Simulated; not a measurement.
Start from this file.

```xyz
10
Lattice="6.6632 0.0000 0.0000 0.0000 6.6632 0.0000 0.0000 0.0000 3.3123" Properties=species:S:1:pos:R:3 pbc="T T T"
Si    0.8944    4.2260    0.0000
Si    5.7688    2.4372    0.0000
Si    4.2260    5.7688    0.0000
Si    2.4372    0.8944    0.0000
W     3.3316    3.3316    0.0000
W     0.0000    0.0000    0.0000
W     4.3944    1.0629    1.6562
W     2.2687    5.6003    1.6562
W     1.0629    2.2687    1.6562
W     5.6003    4.3944    1.6562
```

Question: Say what kind of structure these coordinates give.

Answer: The formula is Si₂W₃. Space group P4/mbm (No. 127), lattice primitive tetragonal. Content of the cell: 4 Si, 6 W (Z = 2). By contacts within bonding range, the coordination numbers are Si 9 and W 4 to 6 (mean 5.3). Some metal-metal contacts may not be counted.

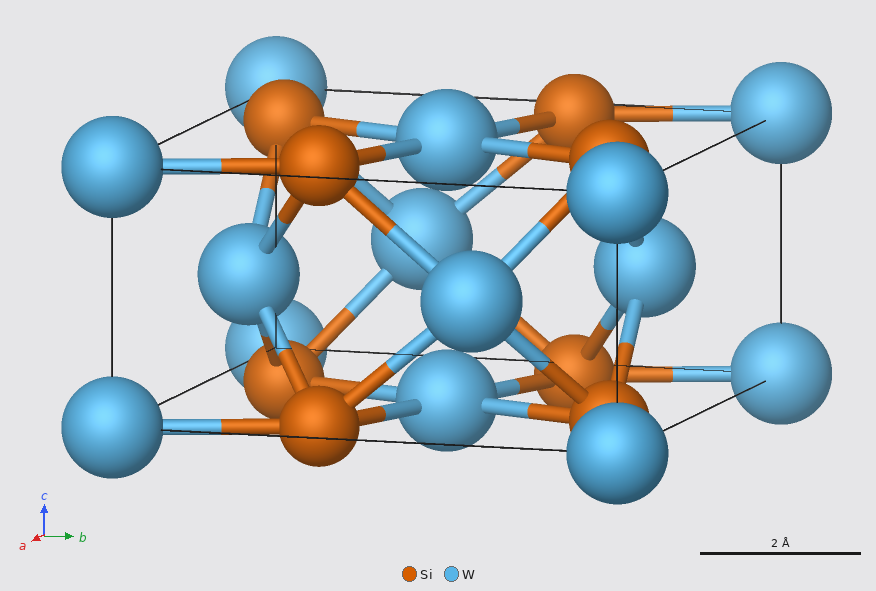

An orthographic ball-and-stick view of the structure, slightly off an axis. The frame is the conventional unit cell; atoms at its boundary are shown with their periodic copies.

Its origin is a structure listed in the Materials Project. The cell was then strained or its atoms displaced on purpose. The program was used for an electronic-structure calculation on it.

The PBE single point behind this (10 atoms in its input) took 43 s (wall time) on 2 threads of Intel Xeon at 2.5 GHz (Skylake/Cascade Lake), with a peak memory of 0.73 GiB. The command was `dft run input.yaml --threads 2 --pin off --max-ram 5120MiB --backend cpu --events-out ev --progress --plain --runs-dir out`. The host was shared, and the program was a development build.
